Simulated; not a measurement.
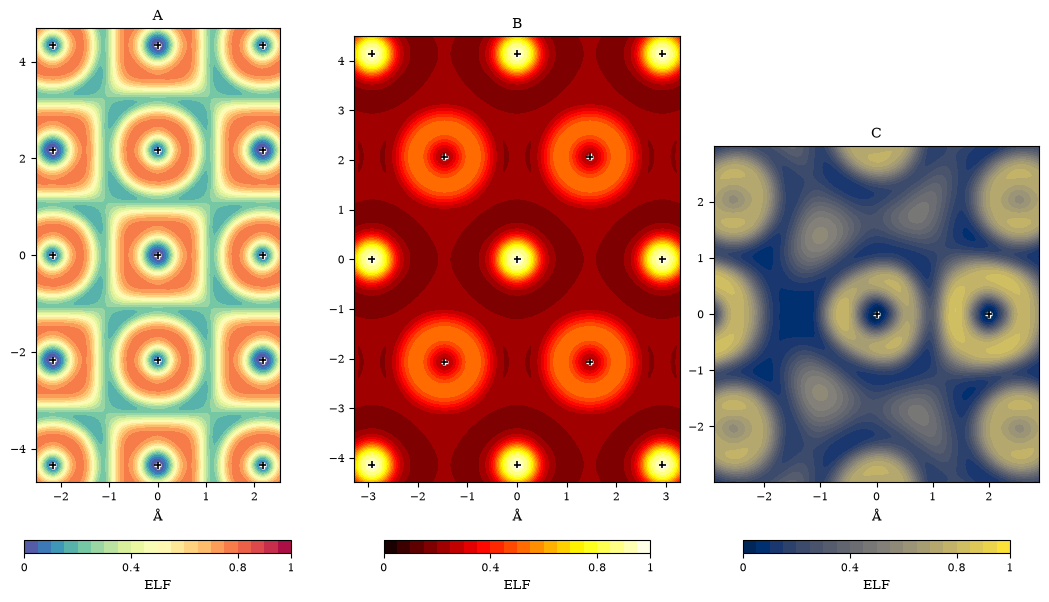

The ELF of 3 systems, each on a plane through atoms (crosses mark nuclei in the plane).

All numbers below come from DFT, PBEsol, PAW with the program's default frozen-core files, scalar-relativistic.

System 1: CuPd, the (110) plane of the conventional cell. Space group Pm-3m; computed pressure about 7 GPa in this cell; computed without spin polarisation.

```yaml
crystal:
  lattice:
    - [2.92700, 0.00000, 0.00000]
    - [0.00000, 2.92700, 0.00000]
    - [0.00000, 0.00000, 2.92700]
  atoms:
    - { symbol: Cu, position: [0.00000, 0.00000, 0.00000] }
    - { symbol: Pd, position: [0.50000, 0.50000, 0.50000] }
```

System 2: TaN, the (101) plane of the conventional cell. Space group P-62m; changed on purpose from its base cell (equal xx and yy strain of -2 %, PAW files); not relaxed (largest force 0.3 eV/Å); computed pressure about 10 GPa in this cell.

```yaml
crystal:
  lattice:
    - [5.09208, 0.00000, 0.00000]
    - [-2.54604, 4.40987, 0.00000]
    - [0.00000, 0.00000, 2.91100]
  atoms:
    - { symbol: Ta, position: [0.33333, 0.66667, 0.50000] }
    - { symbol: Ta, position: [0.66667, 0.33333, 0.50000] }
    - { symbol: Ta, position: [0.00000, 0.00000, 0.00000] }
    - { symbol: N, position: [0.39285, 0.00000, 0.00000] }
    - { symbol: N, position: [0.60715, 0.60715, 0.00000] }
    - { symbol: N, position: [0.00000, 0.39285, 0.00000] }
```

System 3: NbC, the (100) plane of the conventional cell. Space group Fm-3m; computed pressure about 28 GPa in this cell; computed without spin polarisation.

```xyz
8
Lattice="4.3405 0.0000 0.0000 0.0000 4.3405 0.0000 0.0000 0.0000 4.3405" Properties=species:S:1:pos:R:3 pbc="T T T"
Nb    0.0000    0.0000    0.0000
Nb    2.1703    2.1703    0.0000
Nb    2.1703    0.0000    2.1703
Nb    0.0000    2.1703    2.1703
C     2.1703    0.0000    0.0000
C     0.0000    2.1703    0.0000
C     0.0000    0.0000    2.1703
C     2.1703    2.1703    2.1703
```

Which map belongs to which system?

Panel A is system 3, NbC: the plane holds Nb and C. Nb–C (2.17 Å): the ELF peaks at about 0.75 in the valence shell of C, 0.7 Å from its nucleus, and drops to about 0.25 between the two atoms. Panel B is system 1, CuPd: the plane holds Cu and Pd. Cu–Pd (2.53 Å): the ELF is about 0.20 at the midpoint (no shared electron pair shows on this line). Panel C is system 2, TaN: the plane holds Ta and N. Ta–N (2.00 Å): the ELF peaks at about 0.85 in the valence shell of N, 0.6 Å from its nucleus, and is about 0.30 at the midpoint.

Time and hardware: 3 timed runs behind this (inputs of 2 to 6 atoms) needed 2.2 to 6 s of wall time each, on 1 to 2 threads of AMD EPYC 9R45 (Zen 5) or Intel Xeon Platinum 8488C (Sapphire Rapids). Launch command of the longest: `dft run input.yaml --threads 2 --pin off --max-ram 8192MiB --backend cpu --events-out ev --progress --plain --runs-dir out`. The hosts were shared with other jobs. The program was a development build.
